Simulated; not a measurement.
C: geometry relaxation (part 1 of 4)

System: C (slab, 16 atoms in the cell).
Method: DFT PBEsol, scalar-relativistic, plane waves, PAW, no spin polarisation.

The structure derives from an entry of the Crystallography Open Database. The input holds or restrains some coordinates. Forces given for the steps count only the free coordinates. It belongs to a series of runs on one base structure; here: upper atoms moved at random (sigma 0.25 Å), then relaxed.

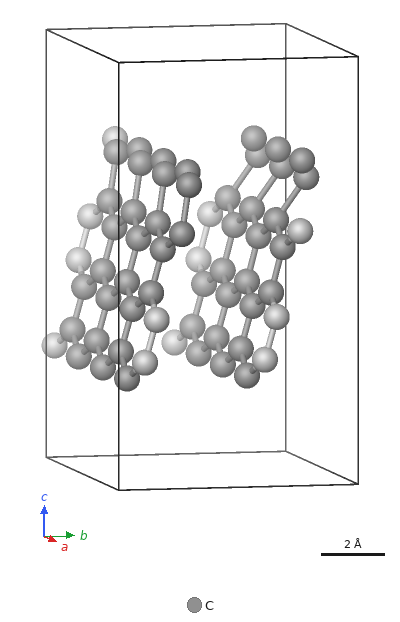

*The starting structure (ball-and-stick view of the 3 × 1 repeat of the cell, with the vacuum cut short, seen slightly off an axis; neighbours outside the cell are drawn fainter). An atom can appear more than once, as a periodic image.*

Near neighbours in the periodic cell (some may lie outside the picture): C has 2 C at 0.70 to 1.73 Å; C has 3 C at 1.35 to 1.73 Å; C has 1 C at 0.70 to 0.86 Å.

Summary

| quantity | value |
| --- | --- |
| outcome | converged under the restraints of the input |
| electrons treated | 64 |
| free energy | −3936.9637 eV |
| work function, top face | 4.29 eV |
| work function, bottom face | 6.72 eV |
| Fermi energy | −1.193 eV |
| gap on the k-point mesh | none (metallic) |
| final volume | 412.24 Å³ |
| work function (upper face) | 4.29 eV |
| largest force (length of the vector) at the end, held atoms and coordinates included | 2.609 eV/Å |
| hardware | 2 threads of Intel Xeon @ 2.50GHz (Skylake/Cascade Lake), 32 GiB of memory available, shared host |
| wall time | 12 min (CPU time 24 min) |
| peak memory | 1 GiB |

Notes

Notes on the run: the exchange-correlation potential is rough where the density is thin.

Input
```yaml
crystal:
  lattice:
    - [2.4588279421, 0.0, 0.0]
    - [1.2294384485, 7.6836106735, 0.0]
    - [0.0, 0.0, 21.8201621569]
  atoms:
    - { symbol: C, position: [0.7180508602, 0.0640023529, 0.3437188022] }
    - { symbol: C, position: [0.7180508602, 0.5640023529, 0.3437188022] }
    - { symbol: C, position: [0.2051619702, 0.0896087477, 0.3749800352] }
    - { symbol: C, position: [0.2051619702, 0.5896087477, 0.3749800352] }
    - { symbol: C, position: [0.1796572753, 0.1408079032, 0.4374858564] }
    - { symbol: C, position: [0.1796572753, 0.6408079032, 0.4374858564] }
    - { symbol: C, position: [0.6734964366, 0.1685573502, 0.468966233] }
    - { symbol: C, position: [0.649925682, 0.6710827262, 0.4648714106] }
    - { symbol: C, position: [0.639354313, 0.2204738607, 0.5326563656] }
    - { symbol: C, position: [0.6552911064, 0.7188727799, 0.5319665459] }
    - { symbol: C, position: [0.1376221695, 0.2502927137, 0.5632842846] }
    - { symbol: C, position: [0.1587773804, 0.7413473516, 0.5637472257] }
    - { symbol: C, position: [0.0085144764, 0.2927610909, 0.6334639795] }
    - { symbol: C, position: [0.3034925793, 0.8526067953, 0.6289364738] }
    - { symbol: C, position: [0.7543669233, 0.3126337154, 0.648390587] }
    - { symbol: C, position: [0.5285173593, 0.8129778606, 0.6576952882] }
basis:
  ecutwfc: 420
kpoints:
  mp_grid: { grid: [11, 4, 1] }
hamiltonian:
  xc: pbesol
scf:
  occupations: { method: gaussian, width: 0.05 }
output:
  forces: true
  eigenvalues: true
  write_density: true
  write_potential: true
  elf: true
  volumetric_format: npy
relax:
  adjacent_minimum: "off"
  f_tol: 0.02
  max_steps: 90
  constraints: [{ sites: [0, 1, 2, 3, 4, 5] }]
efield:
  axis: 3
  dipole_correction: true
  ramp_width: 0.04
```

Launch command:
```bash
dft run input.yaml --threads 2 --pin off --max-ram 5120MiB --backend cpu --events-out ev --progress --plain --runs-dir out
```

Log
```
Engine: dft, x86_64-unknown-linux-gnu
Pseudopotentials: kind: paw
Pseudopotential: C, paw, valence charge 4, recommended cutoff 420 eV (normal), C.paw
Functional definition: PBEsol
  exchange = pbesol_x
  correlation = pbesol_c
Crystal: 16 atoms, lattice volume = 412.241 Å³
Basis set: ecut = 420 eV, 7977 PW (Γ), exchange–correlation on 36×108×300 points (8 copies of the dense FFT grid, shifted against one another)
Bands: 48, of which v1, the nominal top of the filled ones, is band 32 counted from 1 (31 counted from 0)
Symmetry: 1 space group operations
Space group: P1 (ITA 1), of the structure as read, at distance tolerance 7.4e-5 Å
k-points: 23 of 44 (time reversal used)
Non-local potential: C, projectors of the file, l = 0: 2, l = 1: 2, l = 2: 1
PAW form: soft (Blöchl's): semilocal exchange-correlation on the pseudo side does not see the compensation charge
PAW frozen core: C, regenerated for the run's functional, and the local potential with it (the file was generated under x = pbe(κ = 0.804, μ = 0.2195149727645171), c = pbe(β = 0.06672455060314922))
PAW one-centre angular grid: C, 110 points (default); XC on 64 Gauss nodes
Initial density: superposition of atomic densities (neutral atoms: chi_scale 0, normalization atom), corrected by the library's trained network
Initial wavefunctions: pseudopotential atomic-orbital guess
Functional: x = pbesol(κ = 0.804, μ = 0.12345679012345678), c = pbesol(β = 0.046)
SCF iter   1: F=—  HF=-7361.540157 eV  |F-HF|=—  |Δ(HF+E_count)|=         —  Δρ=1.07e0  dr2=1.51e4  ethr=1.77e-3  p=-7.950 e·Å  D=-3.49e0 V/Å  ΔV_dip=76.15 eV  dr2_dipole=9.34e3  V_vac-E_F(+/−)=69.57/-6.55 eV  ⟨swp⟩=51.7  Hψ=32962  notcnv=0  defer=179
efield: sawtooth ramp at fractional position 0.9807 (placed from the atoms, in the widest stretch of the axis that holds none; the zero of the levels goes with the place), width 0.0400; the density the first Hamiltonian is built on has a dipole p = -7.950 e·Å; the dipole correction subtracts the counter field D = -3.49e0 V/Å, which shifts the + side's vacuum level by +76.15 eV against the − side's; the planar-averaged density in the ramp window peaks in size at 1.4e-3 e/Å³
preconditioner: auto → LDOS  [insulator: Δε(μ)=0.095 eV  Ē_g=11.382 eV  σ=0.050 eV  W_gap=0.61  n_scr=52 (ndim 8)  ℏωp=13.3 eV  f_vac=0.609  D(μ)=3.61/eV (n_scr^D=22)  ε∞_Penn≈2.4  β→1.0]
SCF iter   2: F=—  HF=-36160.850681 eV  |F-HF|=—  |Δ(HF+E_count)|=    2.88e4  Δρ=8.82e-1  dr2=5.30e4  ethr=1.77e-3  p=72.280 e·Å  D=3.17e1 V/Å  ΔV_dip=-692.29 eV  dr2_dipole=2.53e4  V_vac-E_F(+/−)=10.57/701.19 eV  ⟨swp⟩=46.0  Hψ=55661  notcnv=477  defer=351  recentre
SCF iter   3: F=—  HF=-8024.156442 eV  |F-HF|=—  |Δ(HF+E_count)|=    2.81e4  Δρ=7.97e-1  dr2=1.39e4  ethr=1.77e-3  p=25.811 e·Å  D=1.13e1 V/Å  ΔV_dip=-247.21 eV  dr2_dipole=2.69e3  V_vac-E_F(+/−)=27.59/274.20 eV  ⟨swp⟩=45.8  Hψ=44062  notcnv=11  defer=366
SCF iter   4: F=—  HF=-5938.243785 eV  |F-HF|=—  |Δ(HF+E_count)|=    2.09e3  Δρ=4.76e-1  dr2=1.04e4  ethr=1.77e-3  p=23.883 e·Å  D=1.05e1 V/Å  ΔV_dip=-228.75 eV  dr2_dipole=4.42e3  V_vac-E_F(+/−)=22.78/250.87 eV  ⟨swp⟩=29.2  Hψ=22076  notcnv=0  defer=355
SCF iter   5: F=—  HF=-6884.067220 eV  |F-HF|=—  |Δ(HF+E_count)|=    9.46e2  Δρ=5.93e-1  dr2=1.58e4  ethr=1.77e-3  p=13.056 e·Å  D=5.73e0 V/Å  ΔV_dip=-125.05 eV  dr2_dipole=2.39e3  V_vac-E_F(+/−)=40.57/165.00 eV  ⟨swp⟩=35.0  Hψ=34059  notcnv=0  defer=344
SCF iter   6: F=—  HF=-4910.962847 eV  |F-HF|=—  |Δ(HF+E_count)|=    1.97e3  Δρ=3.99e-1  dr2=6.96e3  ethr=1.77e-3  p=5.156 e·Å  D=2.26e0 V/Å  ΔV_dip=-49.38 eV  dr2_dipole=9.14e2  V_vac-E_F(+/−)=57.25/106.25 eV  ⟨swp⟩=30.6  Hψ=20619  notcnv=0  defer=346
SCF iter   7: F=—  HF=-5075.748833 eV  |F-HF|=—  |Δ(HF+E_count)|=    1.65e2  Δρ=4.88e-1  dr2=1.27e4  ethr=1.77e-3  p=6.529 e·Å  D=2.87e0 V/Å  ΔV_dip=-62.53 eV  dr2_dipole=3.67e3  V_vac-E_F(+/−)=51.90/114.06 eV  ⟨swp⟩=37.1  Hψ=31311  notcnv=0  defer=353
SCF iter   8: F=—  HF=-4695.035882 eV  |F-HF|=—  |Δ(HF+E_count)|=    3.81e2  Δρ=4.54e-1  dr2=1.24e4  ethr=1.77e-3  p=5.207 e·Å  D=2.29e0 V/Å  ΔV_dip=-49.87 eV  dr2_dipole=4.00e3  V_vac-E_F(+/−)=39.63/89.16 eV  ⟨swp⟩=18.1  Hψ=11239  notcnv=0  defer=308
SCF iter   9: F=—  HF=-4400.402599 eV  |F-HF|=—  |Δ(HF+E_count)|=    2.95e2  Δρ=4.17e-1  dr2=9.34e3  ethr=1.77e-3  p=-2.065 e·Å  D=-9.07e-1 V/Å  ΔV_dip=19.78 eV  dr2_dipole=3.89e3  V_vac-E_F(+/−)=40.74/20.73 eV  ⟨swp⟩=32.0  Hψ=29934  notcnv=0  defer=290
SCF iter  10: F=—  HF=-4267.429089 eV  |F-HF|=—  |Δ(HF+E_count)|=    1.33e2  Δρ=3.73e-1  dr2=7.65e3  ethr=1.77e-3  p=-0.874 e·Å  D=-3.84e-1 V/Å  ΔV_dip=8.37 eV  dr2_dipole=3.16e3  V_vac-E_F(+/−)=34.44/25.87 eV  ⟨swp⟩=14.9  Hψ=9069  notcnv=0  defer=247
SCF iter  11: F=—  HF=-3988.035871 eV  |F-HF|=—  |Δ(HF+E_count)|=    2.79e2  Δρ=2.06e-1  dr2=1.54e3  ethr=1.77e-3  p=-0.245 e·Å  D=-1.08e-1 V/Å  ΔV_dip=2.35 eV  dr2_dipole=3.17e2  V_vac-E_F(+/−)=12.69/10.21 eV  ⟨swp⟩=15.8  Hψ=11357  notcnv=0  defer=210
SCF iter  12: F=—  HF=-3883.586974 eV  |F-HF|=—  |Δ(HF+E_count)|=    1.04e2  Δρ=1.03e-1  dr2=1.94e2  ethr=1.77e-3  p=1.093 e·Å  D=4.80e-1 V/Å  ΔV_dip=-10.47 eV  dr2_dipole=8.18e1  V_vac-E_F(+/−)=9.08/19.50 eV  ⟨swp⟩=14.7  Hψ=10194  notcnv=0  defer=229
SCF iter  13: F=—  HF=-3876.314972 eV  |F-HF|=—  |Δ(HF+E_count)|=    7.27e0  Δρ=7.21e-2  dr2=4.34e1  ethr=1.77e-3  p=-0.151 e·Å  D=-6.63e-2 V/Å  ΔV_dip=1.45 eV  dr2_dipole=2.75e0  V_vac-E_F(+/−)=8.04/6.58 eV  ⟨swp⟩=7.4  Hψ=3713  notcnv=0  defer=229
SCF iter  14: F=—  HF=-3876.970384 eV  |F-HF|=—  |Δ(HF+E_count)|=   6.55e-1  Δρ=5.30e-2  dr2=6.65e1  ethr=1.77e-3  p=-0.278 e·Å  D=-1.22e-1 V/Å  ΔV_dip=2.66 eV  dr2_dipole=7.83e0  V_vac-E_F(+/−)=5.30/2.64 eV  ⟨swp⟩=10.6  Hψ=5050  notcnv=0  defer=216
SCF iter  15: F=—  HF=-3871.575114 eV  |F-HF|=—  |Δ(HF+E_count)|=    5.40e0  Δρ=5.01e-2  dr2=3.10e1  ethr=1.77e-3  p=-0.211 e·Å  D=-9.25e-2 V/Å  ΔV_dip=2.02 eV  dr2_dipole=4.57e0  V_vac-E_F(+/−)=6.35/4.33 eV  ⟨swp⟩=8.7  Hψ=3235  notcnv=0  defer=209
SCF iter  16: F=—  HF=-3876.811546 eV  |F-HF|=—  |Δ(HF+E_count)|=    5.24e0  Δρ=6.08e-2  dr2=3.57e1  ethr=1.77e-3  p=0.310 e·Å  D=1.36e-1 V/Å  ΔV_dip=-2.97 eV  dr2_dipole=3.56e0  V_vac-E_F(+/−)=2.03/5.00 eV  ⟨swp⟩=11.0  Hψ=5504  notcnv=0  defer=208
SCF iter  17: F=—  HF=-3872.912357 eV  |F-HF|=—  |Δ(HF+E_count)|=    3.90e0  Δρ=4.35e-2  dr2=2.42e1  ethr=1.77e-3  p=0.180 e·Å  D=7.91e-2 V/Å  ΔV_dip=-1.73 eV  dr2_dipole=2.99e0  V_vac-E_F(+/−)=3.71/5.44 eV  ⟨swp⟩=8.1  Hψ=3462  notcnv=0  defer=212
SCF iter  18: F=—  HF=-3869.919863 eV  |F-HF|=—  |Δ(HF+E_count)|=    2.99e0  Δρ=3.08e-2  dr2=1.48e1  ethr=1.77e-3  p=0.047 e·Å  D=2.06e-2 V/Å  ΔV_dip=-0.45 eV  dr2_dipole=2.85e0  V_vac-E_F(+/−)=5.30/5.75 eV  ⟨swp⟩=7.7  Hψ=2497  notcnv=0  defer=226
SCF iter  19: F=—  HF=-3870.714215 eV  |F-HF|=—  |Δ(HF+E_count)|=   7.94e-1  Δρ=4.18e-2  dr2=5.44e1  ethr=1.77e-3  p=-0.109 e·Å  D=-4.78e-2 V/Å  ΔV_dip=1.04 eV  dr2_dipole=2.74e1  V_vac-E_F(+/−)=6.85/5.80 eV  ⟨swp⟩=8.0  Hψ=2941  notcnv=0  defer=217  recentre
SCF iter  20: F=—  HF=-3872.379161 eV  |F-HF|=—  |Δ(HF+E_count)|=    1.66e0  Δρ=5.82e-2  dr2=4.56e1  ethr=1.77e-3  p=0.103 e·Å  D=4.52e-2 V/Å  ΔV_dip=-0.99 eV  dr2_dipole=1.32e0  V_vac-E_F(+/−)=5.95/6.93 eV  ⟨swp⟩=6.3  Hψ=2280  notcnv=0  defer=234
SCF iter  21: F=—  HF=-3869.628314 eV  |F-HF|=—  |Δ(HF+E_count)|=    2.75e0  Δρ=4.04e-2  dr2=2.71e1  ethr=1.77e-3  p=0.062 e·Å  D=2.70e-2 V/Å  ΔV_dip=-0.59 eV  dr2_dipole=5.75e0  V_vac-E_F(+/−)=5.75/6.34 eV  ⟨swp⟩=5.2  Hψ=1830  notcnv=0  defer=225
SCF iter  22: F=—  HF=-3870.661643 eV  |F-HF|=—  |Δ(HF+E_count)|=    1.03e0  Δρ=3.80e-2  dr2=2.64e1  ethr=1.77e-3  p=-0.081 e·Å  D=-3.56e-2 V/Å  ΔV_dip=0.78 eV  dr2_dipole=8.43e0  V_vac-E_F(+/−)=6.83/6.05 eV  ⟨swp⟩=6.0  Hψ=1900  notcnv=0  defer=218
SCF iter  23: F=—  HF=-3869.179794 eV  |F-HF|=—  |Δ(HF+E_count)|=    1.48e0  Δρ=2.89e-2  dr2=1.70e1  ethr=1.77e-3  p=-0.005 e·Å  D=-2.01e-3 V/Å  ΔV_dip=0.04 eV  dr2_dipole=5.72e0  V_vac-E_F(+/−)=6.16/6.12 eV  ⟨swp⟩=4.9  Hψ=1678  notcnv=0  defer=219
SCF iter  24: F=—  HF=-3869.934897 eV  |F-HF|=—  |Δ(HF+E_count)|=   7.55e-1  Δρ=2.99e-2  dr2=2.39e1  ethr=1.77e-3  p=0.105 e·Å  D=4.60e-2 V/Å  ΔV_dip=-1.00 eV  dr2_dipole=9.50e0  V_vac-E_F(+/−)=5.43/6.44 eV  ⟨swp⟩=7.0  Hψ=2222  notcnv=0  defer=208
SCF iter  25: F=—  HF=-3869.644341 eV  |F-HF|=—  |Δ(HF+E_count)|=   2.91e-1  Δρ=2.87e-2  dr2=2.19e1  ethr=1.77e-3  p=0.094 e·Å  D=4.14e-2 V/Å  ΔV_dip=-0.90 eV  dr2_dipole=8.89e0  V_vac-E_F(+/−)=5.63/6.54 eV  ⟨swp⟩=1.8  Hψ=1367  notcnv=0  defer=205
SCF iter  26: F=—  HF=-3868.994149 eV  |F-HF|=—  |Δ(HF+E_count)|=   6.50e-1  Δρ=1.40e-2  dr2=3.08e0  ethr=1.77e-3  p=0.044 e·Å  D=1.93e-2 V/Å  ΔV_dip=-0.42 eV  dr2_dipole=9.26e-1  V_vac-E_F(+/−)=6.06/6.48 eV  ⟨swp⟩=4.4  Hψ=1057  notcnv=0  defer=207
SCF iter  27: F=—  HF=-3869.696734 eV  |F-HF|=—  |Δ(HF+E_count)|=   7.03e-1  Δρ=3.87e-2  dr2=3.12e1  ethr=1.77e-3  p=0.102 e·Å  D=4.49e-2 V/Å  ΔV_dip=-0.98 eV  dr2_dipole=1.04e1  V_vac-E_F(+/−)=5.77/6.75 eV  ⟨swp⟩=4.1  Hψ=1432  notcnv=0  defer=210  recentre
SCF iter  28: F=—  HF=-3868.908267 eV  |F-HF|=—  |Δ(HF+E_count)|=   7.88e-1  Δρ=9.65e-3  dr2=2.42e0  ethr=1.77e-3  p=0.026 e·Å  D=1.13e-2 V/Å  ΔV_dip=-0.25 eV  dr2_dipole=1.03e0  V_vac-E_F(+/−)=6.22/6.47 eV  ⟨swp⟩=4.7  Hψ=1278  notcnv=0  defer=210
SCF iter  29: F=—  HF=-3868.923826 eV  |F-HF|=—  |Δ(HF+E_count)|=   1.56e-2  Δρ=1.41e-2  dr2=5.23e0  ethr=1.77e-3  p=0.023 e·Å  D=1.01e-2 V/Å  ΔV_dip=-0.22 eV  dr2_dipole=2.24e0  V_vac-E_F(+/−)=6.23/6.45 eV  ⟨swp⟩=1.6  Hψ=1302  notcnv=0  defer=202
SCF iter  30: F=—  HF=-3868.902472 eV  |F-HF|=—  |Δ(HF+E_count)|=   2.14e-2  Δρ=6.31e-3  dr2=9.64e-1  ethr=1.77e-3  p=0.031 e·Å  D=1.37e-2 V/Å  ΔV_dip=-0.30 eV  dr2_dipole=3.99e-1  V_vac-E_F(+/−)=6.22/6.52 eV  ⟨swp⟩=1.3  Hψ=925  notcnv=0  defer=199
SCF iter  31: F=—  HF=-3868.938804 eV  |F-HF|=—  |Δ(HF+E_count)|=   3.63e-2  Δρ=1.14e-2  dr2=2.62e0  ethr=1.51e-3  p=0.047 e·Å  D=2.08e-2 V/Å  ΔV_dip=-0.45 eV  dr2_dipole=1.08e0  V_vac-E_F(+/−)=6.16/6.61 eV  ⟨swp⟩=1.3  Hψ=913  notcnv=0  defer=199  recentre
SCF iter  32: F=—  HF=-3868.933571 eV  |F-HF|=—  |Δ(HF+E_count)|=   5.23e-3  Δρ=1.12e-2  dr2=2.49e0  ethr=1.51e-3  p=0.046 e·Å  D=2.02e-2 V/Å  ΔV_dip=-0.44 eV  dr2_dipole=1.02e0  V_vac-E_F(+/−)=6.17/6.61 eV  ⟨swp⟩=1.1  Hψ=1032  notcnv=0  defer=199
SCF iter  33: F=—  HF=-3868.946047 eV  |F-HF|=—  |Δ(HF+E_count)|=   1.25e-2  Δρ=1.18e-2  dr2=2.91e0  ethr=1.51e-3  p=0.046 e·Å  D=2.04e-2 V/Å  ΔV_dip=-0.45 eV  dr2_dipole=1.19e0  V_vac-E_F(+/−)=6.15/6.59 eV  ⟨swp⟩=1.1  Hψ=901  notcnv=0  defer=199
SCF iter  34: F=—  HF=-3868.920541 eV  |F-HF|=—  |Δ(HF+E_count)|=   2.55e-2  Δρ=1.05e-2  dr2=2.38e0  ethr=1.51e-3  p=0.043 e·Å  D=1.89e-2 V/Å  ΔV_dip=-0.41 eV  dr2_dipole=1.00e0  V_vac-E_F(+/−)=6.19/6.60 eV  ⟨swp⟩=1.0  Hψ=931  notcnv=0  defer=199
SCF iter  35: F=—  HF=-3868.896370 eV  |F-HF|=—  |Δ(HF+E_count)|=   2.42e-2  Δρ=6.03e-3  dr2=8.18e-1  ethr=1.51e-3  p=0.036 e·Å  D=1.57e-2 V/Å  ΔV_dip=-0.34 eV  dr2_dipole=3.45e-1  V_vac-E_F(+/−)=6.23/6.57 eV  ⟨swp⟩=1.0  Hψ=1000  notcnv=0  defer=199
SCF iter  36: F=—  HF=-3868.904659 eV  |F-HF|=—  |Δ(HF+E_count)|=   8.29e-3  Δρ=1.07e-2  dr2=2.44e0  ethr=1.28e-3  p=0.026 e·Å  D=1.13e-2 V/Å  ΔV_dip=-0.25 eV  dr2_dipole=9.68e-1  V_vac-E_F(+/−)=6.27/6.52 eV  ⟨swp⟩=1.0  Hψ=969  notcnv=0  defer=199  recentre
SCF iter  37: F=—  HF=-3868.906641 eV  |F-HF|=—  |Δ(HF+E_count)|=   1.98e-3  Δρ=8.96e-3  dr2=1.79e0  ethr=1.28e-3  p=0.036 e·Å  D=1.60e-2 V/Å  ΔV_dip=-0.35 eV  dr2_dipole=7.32e-1  V_vac-E_F(+/−)=6.23/6.58 eV  ⟨swp⟩=1.1  Hψ=1038  notcnv=0  defer=199
SCF iter  38: F=—  HF=-3868.891210 eV  |F-HF|=—  |Δ(HF+E_count)|=   1.54e-2  Δρ=1.26e-3  dr2=3.48e-2  ethr=1.28e-3  p=0.030 e·Å  D=1.32e-2 V/Å  ΔV_dip=-0.29 eV  dr2_dipole=1.17e-2  V_vac-E_F(+/−)=6.27/6.56 eV  ⟨swp⟩=1.0  Hψ=1056  notcnv=0  defer=199
SCF iter  39: F=—  HF=-3868.890972 eV  |F-HF|=—  |Δ(HF+E_count)|=   2.38e-4  Δρ=7.58e-4  dr2=1.19e-2  ethr=5.44e-5  p=0.029 e·Å  D=1.27e-2 V/Å  ΔV_dip=-0.28 eV  dr2_dipole=5.19e-3  V_vac-E_F(+/−)=6.28/6.56 eV  ⟨swp⟩=2.1  Hψ=960  notcnv=0  defer=203
SCF iter  40: F=—  HF=-3868.891217 eV  |F-HF|=—  |Δ(HF+E_count)|=   2.45e-4  Δρ=1.63e-3  dr2=5.63e-2  ethr=1.86e-5  p=0.028 e·Å  D=1.22e-2 V/Å  ΔV_dip=-0.27 eV  dr2_dipole=2.30e-2  V_vac-E_F(+/−)=6.29/6.55 eV  ⟨swp⟩=1.6  Hψ=919  notcnv=0  defer=200  recentre
SCF iter  41: F=—  HF=-3868.890950 eV  |F-HF|=—  |Δ(HF+E_count)|=   2.67e-4  Δρ=6.56e-4  dr2=9.05e-3  ethr=1.86e-5  p=0.028 e·Å  D=1.22e-2 V/Å  ΔV_dip=-0.27 eV  dr2_dipole=3.69e-3  V_vac-E_F(+/−)=6.29/6.55 eV  ⟨swp⟩=1.4  Hψ=914  notcnv=0  defer=200
SCF iter  42: F=—  HF=-3868.891001 eV  |F-HF|=—  |Δ(HF+E_count)|=   5.13e-5  Δρ=3.87e-4  dr2=3.49e-3  ethr=1.41e-5  p=0.028 e·Å  D=1.23e-2 V/Å  ΔV_dip=-0.27 eV  dr2_dipole=1.38e-3  V_vac-E_F(+/−)=6.29/6.56 eV  ⟨swp⟩=1.1  Hψ=957  notcnv=0  defer=200
SCF iter  43: F=—  HF=-3868.890993 eV  |F-HF|=—  |Δ(HF+E_count)|=   8.38e-6  Δρ=1.13e-4  dr2=2.78e-4  ethr=5.45e-6  p=0.028 e·Å  D=1.22e-2 V/Å  ΔV_dip=-0.27 eV  dr2_dipole=9.82e-5  V_vac-E_F(+/−)=6.29/6.56 eV  ⟨swp⟩=1.1  Hψ=914  notcnv=0  defer=199
SCF iter  44: F=—  HF=-3868.890998 eV  |F-HF|=—  |Δ(HF+E_count)|=   4.85e-6  Δρ=7.48e-5  dr2=8.99e-5  ethr=4.35e-7  p=0.028 e·Å  D=1.21e-2 V/Å  ΔV_dip=-0.26 eV  dr2_dipole=3.54e-5  V_vac-E_F(+/−)=6.29/6.55 eV  ⟨swp⟩=1.1  Hψ=922  notcnv=0  defer=199
SCF iter  45: F=-3868.890998 eV  HF=-3868.891001 eV  |F-HF|=2.54e-6  |Δ(HF+E_count)|=   3.07e-6  Δρ=2.77e-5  dr2=6.47e-6  ethr=1.56e-8  p=0.028 e·Å  D=1.22e-2 V/Å  ΔV_dip=-0.27 eV  dr2_dipole=1.76e-6  V_vac-E_F(+/−)=6.29/6.55 eV  ⟨swp⟩=35.0  Hψ=14369  notcnv=0
SCF 1 converged in 45 iterations: F = -3868.890998 eV  dr2 = 6.47e-6
  greatest PAW one-centre occupation: 0.777 electrons in one spin orbital (limit 2), on the C atom at site 15 (counted from 0), in its partial waves of l = 0
relax step   1: F+E_penalty+E_count = -3868.89099829 eV  Δ(F+E_penalty+E_count) = +0.000e0 eV  max|allowed force component| = 2.197e2 eV/Å  Δτ_max = 0.0000 Å  (45 SCF iters, dr2 threshold 1.00e-5 eV, accepted)
Initial density: handed on by an earlier stage of this run
Initial wavefunctions: those handed on with the density
```
